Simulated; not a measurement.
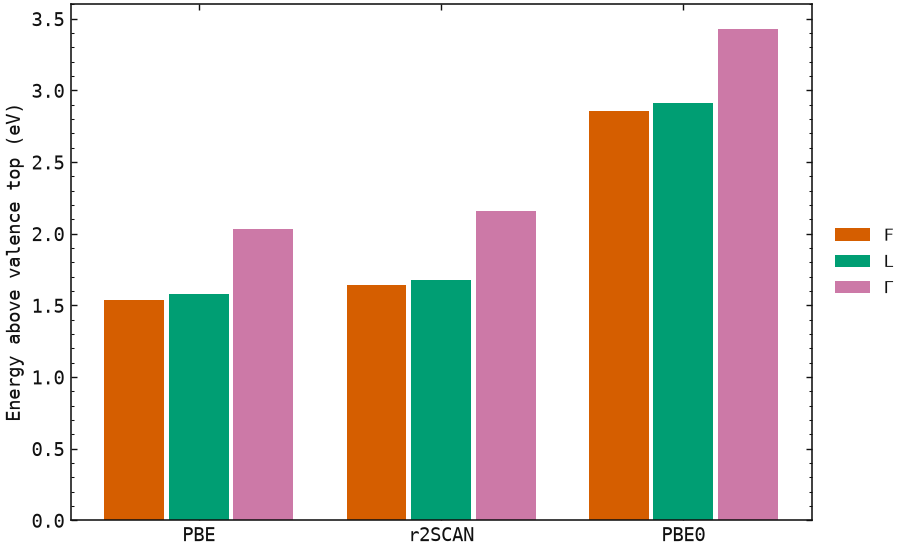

Lowest conduction level at each named k point, counted from the valence-band top at Z, by several methods on one cell of MoS₂, space group R3m, 3 atoms in the primitive cell, relaxed with r2SCAN+rVV10; a = 3.175 Å, c = 18.582 Å (hexagonal axes). All runs are without spin-orbit coupling and carry no moments. The names follow the standardised cell of this lattice; in reduced coordinates of the cell that was run, F is (−0.5, 0, −0.5), L is (0, 0, −0.5) and Z is (−0.5, −0.5, −0.5). The smallest gap lies off these points.

```csv
method,program,F (eV),L (eV),Γ (eV)
PBE,unnamed code,1.54,1.58,2.03
r2SCAN,unnamed code,1.64,1.68,2.16
PBE0,unnamed code,2.86,2.91,3.43
```

### One method is left out: G0W0@PBE. Predict its row. It was run as: PBE, built-in PAW set, 6×6×6 k mesh, 420 eV cutoff, fixed occupations, G0W0 with empty bands 203, screening cutoff 140 eV and frequency treatment contour deformation.

It starts from PBE, whose row gives 1.54 eV at F. G0W0@PBE gives 2.13 eV at F, 2.17 eV at L and 2.45 eV at Γ, which is +0.59 eV from PBE at F.

### Does G0W0@PBE shift these levels rigidly from PBE?

The shifts are +0.59 eV at F, +0.59 eV at L and +0.42 eV at Γ, and at points that aren't plotted +0.43 eV (Z): over the named points that both runs hold, a spread of 0.17 eV on a mean of 0.51 eV, so one shift describes them only roughly. Over all 17 corrected points, named or not, the shifts from that run's own start go from +0.34 to +0.60 eV.

### How do the methods rank at F?

From low to high: PBE 1.54, r2SCAN 1.64, G0W0@PBE 2.13, PBE0 2.86 eV.

Settings. PBE: built-in PAW set, 10×10×10 k mesh, 420 eV cutoff, Fermi-Dirac smearing of 0.02 eV. r2SCAN: built-in PAW set, 10×10×10 k mesh, 500 eV cutoff, fixed occupations. PBE0: built-in PAW set, 6×6×6 k mesh, 420 eV cutoff, fixed occupations.

These are four of the 10 methods that were run on this cell. Spin-orbit coupling is left out, which matters for Mo. LDA, GGA and most meta-GGA functionals understate gaps. r2SCAN and PBE0: the PAW data sets were made with another functional. G0W0@PBE: the k mesh is thin for GW. PBE0: the k mesh is thin for exact exchange. Over all k points computed the smallest gap is 0.94 eV in PBE, 1.03 eV in r2SCAN, 1.30 eV in G0W0@PBE and 2.08 eV in PBE0, from the valence top at Z to the conduction bottom at a point off the named ones. The names follow the standardised cell of this lattice; in reduced coordinates of the cell that was run, Z is (−0.5, −0.5, −0.5). The GW values are at finite bands, cutoffs and mesh, short of the basis limit.

Run times: 4 timed runs behind this (inputs of 3 atoms) took 12 s to 17 min of wall time each, on 2 to 4 threads of Arm Neoverse V1 or Intel Xeon at 2.5 GHz (Skylake/Cascade Lake). Of these: PBE single point, 12 s on 4 threads; r2SCAN single point, 22 s on 4 threads; PBE0 single point, 2.8 min on 2 threads. Launch command of the longest: `dft run input.yaml --threads 2 --pin off --max-ram 3686MiB --backend cpu --events-out ev --progress --plain --runs-dir out`. The times give a sense of scale, and aren't a controlled comparison. The hosts were shared, and the program was a development build.
